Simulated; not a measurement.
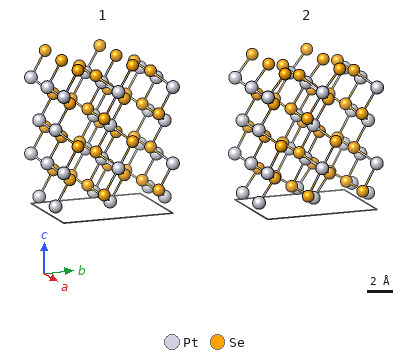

Two geometries of a slab of composition PtSe2 (cut from the P-3m1 phase), drawn at one scale. One is the start of a relaxation, the other its converged end. The picture is a ball-and-stick view of the 2 × 2 repeat of the cell, outlined in the plane, without the vacuum, seen slightly off an axis.

Computed with an electronic-structure code, DFT PBEsol, scalar-relativistic, plane waves, PAW. Set-up: plane-wave cutoff 420 eV; k-point mesh 9 × 7 × 1; occupations gaussian; smearing width 0.1 eV; no spin polarisation; dipole correction; atoms relaxed in a fixed cell; force threshold 0.02 eV/Å; at most 60 steps.

Question: Which of the two is the end point?

Answer: Structure 2 is the relaxed one. Case: (1 0 0) slab, atoms relaxed. The slab is the (1 0 0) face of PtSe2. A Se atom moves most relative to the structure's centre: 0.43 Å at 38° to the normal (−c side). By element the largest moves are Se 0.43 Å, Pt 0.32 Å. The lattice vectors keep their values. Some distances before and after: Se–Se 3.183 → 2.829 Å, Pt–Se 2.514 → 2.338 Å, Pt–Se 2.514 → 2.408 Å, Pt–Se 2.514 → 2.594 Å. Bond angles that change, for instance: Se–Pt–Se 83.2° → 93.9°, Se–Pt–Se 96.8° → 107.1°, Pt–Se–Pt 96.8° → 107.1°. The energy falls by 0.674 eV per cell of the calculation in 5 accepted moves (6 points after the start). The largest force component goes from 2 to 0.011 eV/Å. The line search rejected the trial step at point 4 of the run, counted from 0. The run took 20 min on 1 thread of Arm Neoverse V2, on a shared host, peak memory 1.2 GiB.
